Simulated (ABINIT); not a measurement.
**Sn: phonon bands calculation (part 1 of 3)**

System: Sn (Im-3m, 1 atom in the cell).
Method: Kohn-Sham DFT of a periodic cell, PBEsol, PseudoDojo NC SR PBEsol v0.4.1 standard, no spin polarisation (ABINIT 10.8.3).

The structure derives from a Materials Project entry.

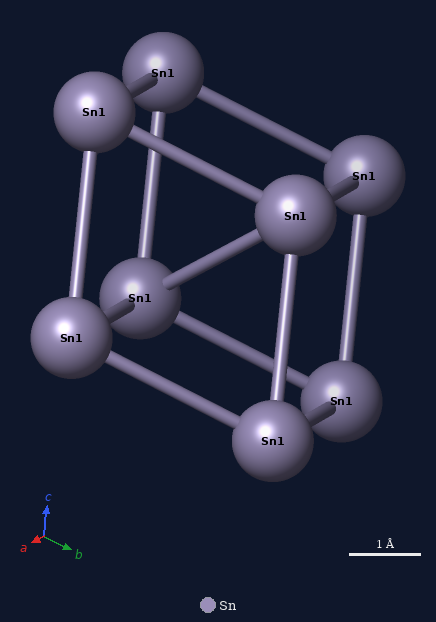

Figure 1. The structure as given in the input (ball-and-stick view of the cell of the calculation, seen slightly off an axis; atoms are numbered from 1 in the order of the input). An atom can appear more than once, as a periodic image. Near neighbours in the periodic cell (some may lie outside the picture): Sn has 8 Sn at 3.24 Å.

Results in brief

```tsv
quantity	value
outcome	converged
space group (tolerance 0.01 Å)	Im-3m (229)
electrons treated	14
free energy	−2139.6008 eV
Fermi energy	6.441 eV
gap on the k-point mesh	none (metallic)
pressure	−0.16 GPa
largest force (length of the vector)	under 0.001 eV/Å
hardware	4 threads of Intel Xeon @ 2.50GHz (Skylake/Cascade Lake), 32 GiB of memory available, shared host
wall time	7.5 min (CPU time 30 min)
peak memory	1 GiB
```

Remarks

Further notes kept with the run: chneut/=0 not allowed with q/=0 => chneut reset to 0 locally; asr/=0 not allowed with q/=0 => asr reset to 0 locally. Points of doubt noted for this run: k mesh coarse for metal response.

Input file
```
# Datasets
ndtset 4

# Pseudopotentials
pp_dirpath "./"
pseudos "Sn.upf"

# Structure
acell 3*1.0 Angstrom
rprim
    -1.8727251500     1.8727251500     1.8727251500
     1.8727251500    -1.8727251500     1.8727251500
     1.8727251500     1.8727251500    -1.8727251500
ntypat 1
znucl 50
natom 1
typat 1
chkprim 0
chksymtnons 0
tolsym 1.0e-6
xred
            0.0            0.0            0.0

# Plane-wave basis
ecut 979.609905 eV
ecutsm 0.5

# k points
ngkpt 8 8 8
nshiftk 1
shiftk 0.0 0.0 0.0

# Exchange and correlation
ixc -116133

# Bands and occupations
nband 15
occopt 4
tsmear 0.1 eV

# SCF cycle
nstep 80

# Output
prteig 0
prtebands 0
prtwf 0
prtden 0
prtpot 0

# Dataset 1: ground state
kptopt1 1
tolvrs1 1.0e-15
prtwf1 1
tolwfr1 1.0e-14
nbdbuf1 4
nline1 6

# Dataset 2: response at q = 0 to atomic displacements
rfphon2 1
rfatpol2 1 1
rfdir2 1 1 1
getwfk2 1
kptopt2 2
nqpt2 1
qpt2 0.0 0.0 0.0
tolvrs2 1.0e-8

# Dataset 3: atomic displacements at q = 0.5 0.0 0.0
rfphon3 1
rfatpol3 1 1
rfdir3 1 1 1
getwfk3 1
kptopt3 3
nqpt3 1
qpt3 1/2 0.0 0.0
tolvrs3 1.0e-8

# Dataset 4: atomic displacements at q = 0.5 0.5 0.5
rfphon4 1
rfatpol4 1 1
rfdir4 1 1 1
getwfk4 1
kptopt4 3
nqpt4 1
qpt4 1/2 1/2 1/2
tolvrs4 1.0e-8
```

File mrgddb.in
```
merged_DDB
Sn
4
runo_DS1_DDB
runo_DS2_DDB
runo_DS3_DDB
runo_DS4_DDB
```

File anaddb.abi
```
ddb_filepath "merged_DDB"
output_file "anaddb.abo"
outdata_prefix "ana"
asr 1
chneut 0
dipdip 0
dieflag 0
enunit 0
ifcflag 1
brav 1
ngqpt 2 2 2
nqshft 1
q1shft 0.0 0.0 0.0
nqpath 6
ndivsm 6
qpath
     0.0000000000     0.0000000000     0.0000000000
     0.5000000000    -0.5000000000     0.5000000000
     0.0000000000     0.0000000000     0.5000000000
     0.0000000000     0.0000000000     0.0000000000
     0.2500000000     0.2500000000     0.2500000000
     0.5000000000    -0.5000000000     0.5000000000
prtdos 2
ng2qpt 20 20 20
dosdeltae 2.0e-5
```

Launched with:
```bash
mpirun --bind-to none -np 4 abinit run.abi > log 2>&1
mrgddb < mrgddb.in > mrgddb.log 2>&1
anaddb anaddb.abi > anaddb.log 2>&1
```

Log
```
.Version 10.8.3 of ABINIT
 DATASET    1 : space group Im -3 m (#229); Bravais cI (body-center cubic)
================================================================================
 Values of the parameters that define the memory need for DATASET  1.
     intxc =       0    ionmov =       0      iscf =       7    lmnmax =       6
     lnmax =       6     mgfft =      36  mpssoang =       3    mqgrid =    3001
     natom =       1  nloc_mem =       1    nspden =       1   nspinor =       1
    nsppol =       1      nsym =      48    n1xccc =    2501    ntypat =       1
    occopt =       4   xclevel =       2
       mpw =        1848          nfft =       46656          nkpt =          29
================================================================================
================================================================================

 DATASET    2 : space group Im -3 m (#229); Bravais cI (body-center cubic)
================================================================================
 Values of the parameters that define the memory need for DATASET  2 (RF).
     intxc =       0      iscf =       7    lmnmax =       6     lnmax =       6
     mgfft =      36  mpssoang =       3    mqgrid =    3001     natom =       1
  nloc_mem =       1    nspden =       1   nspinor =       1    nsppol =       1
      nsym =      48    n1xccc =    2501    ntypat =       1    occopt =       4
   xclevel =       2
      nfft =       46656          nkpt =         260
================================================================================
================================================================================

 DATASET    3 : space group Im -3 m (#229); Bravais cI (body-center cubic)
================================================================================
 Values of the parameters that define the memory need for DATASET  3 (RF).
     intxc =       0      iscf =       7    lmnmax =       6     lnmax =       6
     mgfft =      36  mpssoang =       3    mqgrid =    3001     natom =       1
  nloc_mem =       1    nspden =       1   nspinor =       1    nsppol =       1
      nsym =      48    n1xccc =    2501    ntypat =       1    occopt =       4
   xclevel =       2
      nfft =       46656          nkpt =         512
================================================================================
================================================================================

 DATASET    4 : space group Im -3 m (#229); Bravais cI (body-center cubic)
================================================================================
 Values of the parameters that define the memory need for DATASET  4 (RF).
     intxc =       0      iscf =       7    lmnmax =       6     lnmax =       6
     mgfft =      36  mpssoang =       3    mqgrid =    3001     natom =       1
  nloc_mem =       1    nspden =       1   nspinor =       1    nsppol =       1
      nsym =      48    n1xccc =    2501    ntypat =       1    occopt =       4
   xclevel =       2
      nfft =       46656          nkpt =         512
================================================================================
================================================================================

--------------------------------------------------------------------------------
------------- Echo of variables that govern the present computation ------------
--------------------------------------------------------------------------------
 -outvars: echo values of preprocessed input variables --------
            acell      1.8897261259E+00  1.8897261259E+00  1.8897261259E+00 Bohr
              amu      1.18710000E+02
          chkprim           0
      chksymtnons           0
             ecut      3.60000000E+01 Hartree
           ecutsm      5.00000000E-01 Hartree
           getwfk1          0
           getwfk2          1
           getwfk3          1
           getwfk4          1
                       outvar_i_n : Printing only first  50 k-points.
              ixc     -116133
           jdtset        1    2    3    4
                       outvar_i_n : Printing only first  50 k-points.
           kptopt1          1
           kptopt2          2
           kptopt3          3
           kptopt4          3
         kptrlatt        8    0    0      0    8    0      0    0    8
          kptrlen      4.90369584E+01
            natom           1
            nband1         15
            nband2         15
            nband3         15
            nband4         15
           nbdbuf1          4
           nbdbuf2          2
           nbdbuf3          2
           nbdbuf4          2
           ndtset           4
            ngfft          36      36      36
             nkpt1         29
             nkpt2        260
             nkpt3        512
             nkpt4        512
            nline1          6
            nline2          4
            nline3          4
            nline4          4
             nqpt1          0
             nqpt2          1
             nqpt3          1
             nqpt4          1
            nstep          80
             nsym          48
           ntypat           1
                       prtocc : prtvol=0, do not print more k-points.
                       prtocc : prtvol=0, do not print more k-points.
                       prtocc : prtvol=0, do not print more k-points.
           occopt           4
        optdriver1          0
        optdriver2          1
        optdriver3          1
        optdriver4          1
           prtden           0
        prtebands           0
           prteig           0
            prtwf1          1
            prtwf2          0
            prtwf3          0
            prtwf4          0
              qpt1     0.00000000E+00  0.00000000E+00  0.00000000E+00
              qpt2     0.00000000E+00  0.00000000E+00  0.00000000E+00
              qpt3     5.00000000E-01  0.00000000E+00  0.00000000E+00
              qpt4     5.00000000E-01  5.00000000E-01  5.00000000E-01
           rfphon1          0
           rfphon2          1
           rfphon3          1
           rfphon4          1
            rprim     -1.8727251500E+00  1.8727251500E+00  1.8727251500E+00
                       1.8727251500E+00 -1.8727251500E+00  1.8727251500E+00
                       1.8727251500E+00  1.8727251500E+00 -1.8727251500E+00
          spgroup         229
           tolsym      1.00000000E-06
           tolvrs1     1.00000000E-15
           tolvrs2     1.00000000E-08
           tolvrs3     1.00000000E-08
           tolvrs4     1.00000000E-08
           tolwfr1     1.00000000E-14
           tolwfr2     0.00000000E+00
           tolwfr3     0.00000000E+00
           tolwfr4     0.00000000E+00
           tsmear      3.67493222E-03 Hartree
            typat      1
                       outvars : Printing only first  50 k-points.
            znucl       50.00000

================================================================================

 chkinp: Checking input parameters for consistency, jdtset=   1.

 chkinp: Checking input parameters for consistency, jdtset=   2.

 chkinp: Checking input parameters for consistency, jdtset=   3.

 chkinp: Checking input parameters for consistency, jdtset=   4.

================================================================================
== DATASET  1 ==================================================================

--- !DatasetInfo
iteration_state: {dtset: 1, }
dimensions: {natom: 1, nkpt: 29, mband: 15, nsppol: 1, nspinor: 1, nspden: 1, mpw: 1848, }
cutoff_energies: {ecut:  36.0, pawecutdg:  -1.0, }
electrons: {nelect:   1.40000000E+01, charge:   0.00000000E+00, occopt:   4.00000000E+00, tsmear:   3.67493222E-03, }
meta: {optdriver: 0, ionmov: 0, optcell: 0, iscf: 7, paral_kgb: 0, }
...

 Real(R)+Recip(G) space primitive vectors, cartesian coordinates (Bohr,Bohr^-1):
 R(1)= -3.5389376  3.5389376  3.5389376  G(1)=  0.0000000  0.1412853  0.1412853
 R(2)=  3.5389376 -3.5389376  3.5389376  G(2)=  0.1412853  0.0000000  0.1412853
 R(3)=  3.5389376  3.5389376 -3.5389376  G(3)=  0.1412853  0.1412853  0.0000000
 Unit cell volume ucvol=  1.7728775E+02 bohr^3
 Angles (23,13,12)=  1.09471221E+02  1.09471221E+02  1.09471221E+02 degrees

 getcut: wavevector=  0.0000  0.0000  0.0000  ngfft=  36  36  36
         ecut(hartree)=     36.000   => boxcut(ratio)=   2.17447

--- Pseudopotential description ------------------------------------------------
- pspini: atom type   1  psp file is ./Sn.upf
  50.00000  14.00000  180301                  znucl, zion, pspdat
12 -116133 2 -1 1628                          pspcod,pspxc,lmax,lloc,mmax
     nproj     2     2     2

   4.54242013E+02                                ecore*ucvol(ha*bohr**3)
--------------------------------------------------------------------------------

================================================================================

--- !BeginCycle
iteration_state: {dtset: 1, }
solver: {iscf: 7, nstep: 80, nline: 6, wfoptalg: 0, }
tolerances: {tolwfr: 1.00E-14, tolvrs: 1.00E-15, }
...

     iter   Etot(hartree)      deltaE(h)  residm     vres2
 ETOT  1  -78.615838095613    -7.862E+01 3.266E-02 5.161E+00
 ETOT  2  -78.628759183816    -1.292E-02 8.822E-07 5.738E-01
 ETOT  3  -78.628879881470    -1.207E-04 5.360E-06 9.044E-04
 ETOT  4  -78.628879979011    -9.754E-08 4.732E-09 4.005E-05
 ETOT  5  -78.628879981779    -2.768E-09 3.949E-10 8.054E-07
 ETOT  6  -78.628879981881    -1.017E-10 4.451E-12 6.962E-10
 ETOT  7  -78.628879981881    -2.700E-13 9.917E-15 5.820E-12
 ETOT  8  -78.628879981883    -1.876E-12 9.992E-15 2.910E-13
 ETOT  9  -78.628879981880     2.629E-12 9.964E-15 1.810E-14
 ETOT 10  -78.628879981882    -2.046E-12 9.988E-15 1.166E-16

 At SCF step   10  max residual=  9.99E-15 < tolwfr=  1.00E-14 AND vres2   =  1.17E-16 < tolvrs=  1.00E-15 =>converged.

 Cartesian components of stress tensor (hartree/bohr^3)
  sigma(1 1)=  5.48220468E-06  sigma(3 2)=  0.00000000E+00
  sigma(2 2)=  5.48220468E-06  sigma(3 1)=  0.00000000E+00
  sigma(3 3)=  5.48220468E-06  sigma(2 1)=  0.00000000E+00

--- !ResultsGS
iteration_state: {dtset: 1, }
comment   : Summary of ground state results
lattice_vectors:
- [ -3.5389376,   3.5389376,   3.5389376, ]
- [  3.5389376,  -3.5389376,   3.5389376, ]
- [  3.5389376,   3.5389376,  -3.5389376, ]
lattice_lengths: [   6.12962,    6.12962,    6.12962, ]
lattice_angles: [109.471, 109.471, 109.471, ] # degrees, (23, 13, 12)
lattice_volume:   1.7728775E+02
convergence: {deltae: -2.046E-12, res2:  1.166E-16, residm:  9.988E-15, diffor: null, }
etotal    :  -7.86288800E+01
entropy   :   0.00000000E+00
fermie    :   2.36694576E-01
cartesian_stress_tensor: # hartree/bohr^3
- [  5.48220468E-06,   0.00000000E+00,   0.00000000E+00, ]
- [  0.00000000E+00,   5.48220468E-06,   0.00000000E+00, ]
- [  0.00000000E+00,   0.00000000E+00,   5.48220468E-06, ]
pressure_GPa:  -1.6129E-01
xred      :
- [  0.0000E+00,   0.0000E+00,   0.0000E+00, Sn]
cartesian_forces: # hartree/bohr
- [ -0.00000000E+00,  -0.00000000E+00,  -0.00000000E+00, ]
force_length_stats: {min:   0.00000000E+00, max:   0.00000000E+00, mean:   0.00000000E+00, }
...

 Integrated electronic density in atomic spheres:
 ------------------------------------------------
 Atom  Sphere_radius  Integrated_density
    1        2.00000         10.53657147
================================================================================

 ----iterations are completed or convergence reached----

 Mean square residual over all n,k,spin=   33.914E-16; max=  99.879E-16
 reduced coordinates (array xred) for    1 atoms
       0.000000000000      0.000000000000      0.000000000000
 rms dE/dt=  0.0000E+00; max dE/dt=  0.0000E+00; dE/dt below (all hartree)
    1       0.000000000000      0.000000000000      0.000000000000

 cartesian coordinates (angstrom) at end:
    1      0.00000000000000     0.00000000000000     0.00000000000000

 cartesian forces (hartree/bohr) at end:
    1     -0.00000000000000    -0.00000000000000    -0.00000000000000
 frms,max,avg= 0.0000000E+00 0.0000000E+00   0.000E+00  0.000E+00  0.000E+00 h/b

 cartesian forces (eV/Angstrom) at end:
    1     -0.00000000000000    -0.00000000000000    -0.00000000000000
 frms,max,avg= 0.0000000E+00 0.0000000E+00   0.000E+00  0.000E+00  0.000E+00 e/A
 length scales=  1.889726125908  1.889726125908  1.889726125908 bohr
              =  1.000000000000  1.000000000000  1.000000000000 angstroms
 Fermi (or HOMO) energy (hartree) =   0.23669   Average Vxc (hartree)=  -0.40138
 Eigenvalues (hartree) for nkpt=  29  k points:
 kpt#   1, nband= 15, wtk=  0.00195, kpt=  0.0000  0.0000  0.0000 (reduced coord)
  -0.55021   -0.55021   -0.55021   -0.54454   -0.54454   -0.17675    0.54412    0.54412
   0.54412    0.70157    0.70157    0.70157    0.71711    0.71711    0.71711
      occupation numbers for kpt#   1
   2.00000    2.00000    2.00000    2.00000    2.00000    2.00000    0.00000    0.00000
   0.00000    0.00000    0.00000    0.00000    0.00000    0.00000    0.00000
 prteigrs : prtvol=0 or 1, do not print more k-points.

--- !EnergyTerms
iteration_state     : {dtset: 1, }
comment             : Components of total free energy in Hartree
kinetic             :  4.68958448802012E+01
hartree             :  1.63400626358111E+01
xc                  : -2.18157425385442E+01
Ewald energy        : -5.03886920411953E+01
psp_core            :  2.56217375337874E+00
local_psp           : -5.00470501782534E+01
non_local_psp       : -2.21755336960332E+01
internal            : -7.86289371846350E+01
'-kT*entropy'       :  5.72027528734550E-05
total_energy        : -7.86288799818822E+01
total_energy_eV     : -2.13960082327588E+03
band_energy         : -5.18702418994501E+00
...

 Cartesian components of stress tensor (hartree/bohr^3)
  sigma(1 1)=  5.48220468E-06  sigma(3 2)=  0.00000000E+00
  sigma(2 2)=  5.48220468E-06  sigma(3 1)=  0.00000000E+00
  sigma(3 3)=  5.48220468E-06  sigma(2 1)=  0.00000000E+00

-Cartesian components of stress tensor (GPa)         [Pressure= -1.6129E-01 GPa]
- sigma(1 1)=  1.61292030E-01  sigma(3 2)=  0.00000000E+00
- sigma(2 2)=  1.61292030E-01  sigma(3 1)=  0.00000000E+00
- sigma(3 3)=  1.61292030E-01  sigma(2 1)=  0.00000000E+00
```
